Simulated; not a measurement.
A series of calculations on In2Ag

Part 1: Relaxation

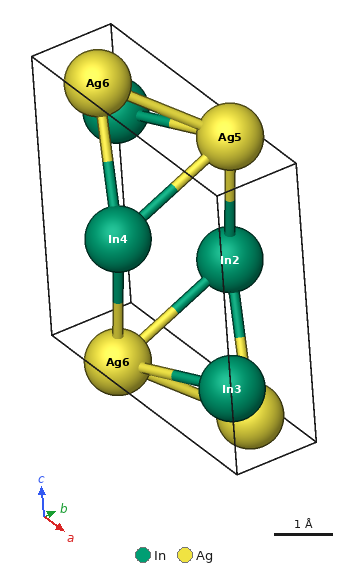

This is the input geometry for a relaxation of solid In2Ag (set up in I4/mcm). Style: ball-and-stick. Shown: the cell of the calculation, slightly off an axis.

Case: relaxed at 25 GPa.

The calculation used DFT PBEsol, scalar-relativistic, plane waves, PAW.

Input
```yaml
crystal:
  lattice:
    - [-3.1802137624, 3.1802137624, 2.6290145029]
    - [3.1802137624, -3.1802137624, 2.6290145029]
    - [3.1802137624, 3.1802137624, -2.6290145029]
  atoms:
    - { symbol: In, position: [0.1541083944, 0.6541083944, 0.8082167888] }
    - { symbol: In, position: [0.6541083944, 0.8458916056, 0.5] }
    - { symbol: In, position: [0.8458916056, 0.3458916056, 0.1917832112] }
    - { symbol: In, position: [0.3458916056, 0.1541083944, 0.5] }
    - { symbol: Ag, position: [0.75, 0.75, 0.0] }
    - { symbol: Ag, position: [0.25, 0.25, 0.0] }
basis:
  ecutwfc: 420
kpoints:
  mp_grid: { grid: [10, 10, 10] }
hamiltonian:
  xc: pbesol
scf:
  occupations: { method: gaussian, width: 0.1 }
output:
  forces: true
  stress: true
  eigenvalues: true
relax:
  adjacent_minimum: "off"
  f_tol: 0.008
  max_steps: 50
  cell: { stress_tol: 0.08, p_target: 25.0 }
```

Launched with:
```bash
dft run input.yaml --threads 1 --pin off --max-ram 2560MiB --backend cpu --events-out ev --progress --plain --runs-dir out
```

Question: Where does the relaxation end?

Answer: The largest moves relative to the cell, 0.006 Å, are those of In1, In2, In3 and In4. In2 goes along [−1 1 0]. Ag stays in place. The drawn cell changes as follows: a = b = c 5.210 → 5.207 Å (0.0 %), α 104.8° → 104.5°, β 104.8° → 104.5°, γ 119.4° → 120.0°; the volume changes by −0.5 %. Among the contacts that change: Ag5–Ag6 2.629 → 2.602 Å. The space group stays I4/mcm (No. 140). The energy rises by 11.1 meV per atom in 3 accepted moves (5 points after the start). With the target pressure of 25 GPa, the enthalpy E + pV changes by −1.4 meV per atom. The largest force component goes from 0.025 to under 0.0001 eV/Å. Pressure: 24.15 GPa at the start and 25.00 GPa at the end. The line search rejected the trial step at point 1 of the run, counted from 0. At 1 point the geometry stayed and the basis and grid were re-selected for the new cell (energy shift of less than 0.05 meV per atom at most each time).

After the run, drawn alike:

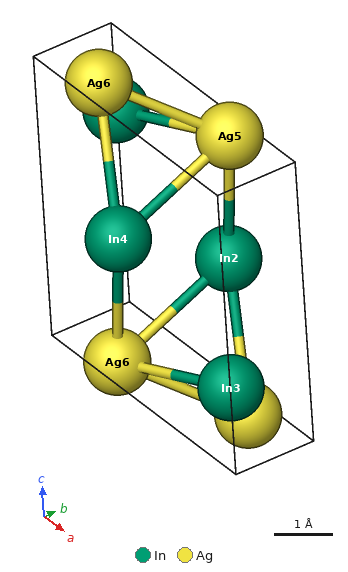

Part 2: Relaxation

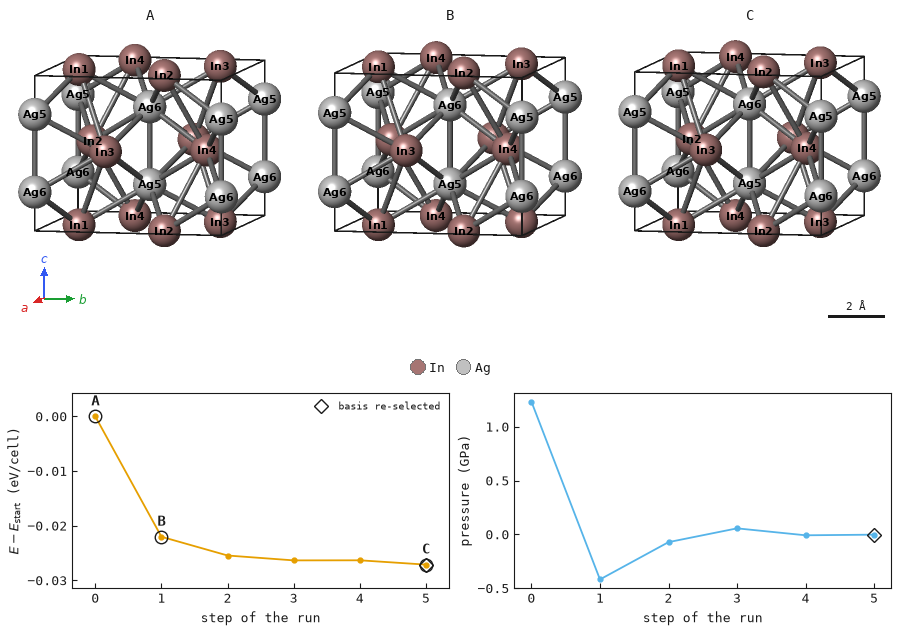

Frames of a relaxation of a crystal of In2Ag (set up in I4/mcm), marked on the history of the run. Style: ball-and-stick. Shown: the conventional cell (2 times the calculation's cell), slightly off an axis. Lengths and directions refer to the drawn axes.

Theory: DFT r2SCAN, scalar-relativistic, plane waves, PAW. Settings: plane-wave cutoff 500 eV; k-point mesh 8 × 8 × 8; occupations gaussian; smearing width 0.1 eV; no spin polarisation; cell and atoms relaxed; force threshold 0.005 eV/Å; at most 80 steps.

What happens along the run?

Answer. The energy falls by 27.1 meV per cell of the calculation in 4 accepted moves (5 points after the start). Largest force component: 0.12 eV/Å at the start, 0.0013 eV/Å at the end. Pressure: 1.23 GPa at the start and 0.00 GPa at the end. At 1 point the geometry stayed and the basis and grid were re-selected for the new cell (energy shift of 0.8 meV per cell of the calculation at most each time). The largest moves relative to the cell, 0.027 Å, are those of In1, In2, In3 and In4. In1 goes along [−1 −1 0]. Ag stays in place. The drawn cell changes as follows: a = b 6.869 → 6.853 Å (−0.2 %), c 5.604 → 5.735 Å (+2.3 %); the volume changes by +1.9 %. Near-neighbour distances that change, for instance: In1–In3 3.324 → 3.406 Å, Ag5–Ag6 2.802 → 2.868 Å, In1–In3 (another image) 3.070 → 3.008 Å, In1–Ag5 2.943 → 2.962 Å. The space group stays I4/mcm (No. 140). Energy changes below include the shifts from bases selected anew. From step 0 to 1: In atoms move most (0.04 Å), volume +2.5 %, energy −22.0 meV per cell of the calculation. From step 1 to 5: volume −0.6 %, energy −5.1 meV per cell of the calculation.

| step | E − E(0), meV/atom | largest force component, eV/Å | pressure, GPa | volume, Å³/atom | note |
| --- | --- | --- | --- | --- | --- |
| 0 | 0.00 | 0.1179 | 1.23 | 22.035 |  |
| 1 | -3.67 | 0.0366 | -0.42 | 22.585 |  |
| 2 | -4.24 | 0.0054 | -0.07 | 22.461 |  |
| 3 | -4.39 | 0.0002 | 0.06 | 22.422 |  |
| 4 | -4.39 | 0.0013 | -0.01 | 22.446 |  |
| 5 | -4.52 | 0.0013 | 0.00 | 22.446 | same geometry, new basis |

Part 3: A change

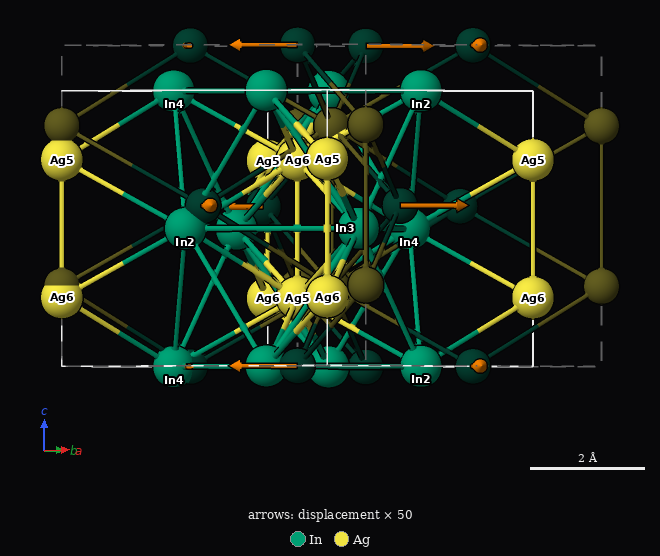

A crystal of In₂Ag (set up in I4/mcm), drawn pale, and a changed version of it, drawn solid. The orange arrows show how the atoms are displaced (without the part that the change of the cell carries along), magnified 50 times. Style: ball-and-stick. Shown: the conventional cell (2 times the calculation's cell), from a free direction. Lengths and directions refer to the drawn axes.

The calculation used DFT PBEsol, scalar-relativistic, plane waves, PAW. Settings: plane-wave cutoff 420 eV; occupations gaussian; smearing width 0.1 eV; no spin polarisation. The k-mesh is chosen for each cell (8×8×8, 10×10×10).

Question: What was done to the structure, and with what result?

Answer: The crystal is put under a hydrostatic pressure of 90 GPa. Cell and atoms are relaxed at that pressure. Energy change: +1345 meV per atom. (The two runs use different k-meshes.) The pressure goes from 0.0 to 90.0 GPa. Cell: a = b 6.790 → 5.928 Å (−12.7 %), c 5.667 → 4.864 Å (−14.2 %). Volume −34.6 %. The largest moves relative to the cell, 0.025 Å, are those of In atoms. Ag stays in place. Near-neighbour distances before and after: In–In 3.532 → 3.029 Å, In–In 3.631 → 3.182 Å, In–In 3.367 → 2.933 Å, In–In 2.982 → 2.553 Å. The space group stays I4/mcm (No. 140).

Run times: 4 of the runs behind this (inputs of 6 atoms) took 43 s to 4.3 min of wall time each, on one thread of AMD EPYC 9R45 (Zen 5) or Arm Neoverse V2. Among them: PBEsol cell relaxation, 43 s; r2SCAN cell relaxation, 4.3 min. Each time covers all that its run computed. The hosts were shared, so the times are rough. The program was a development build.
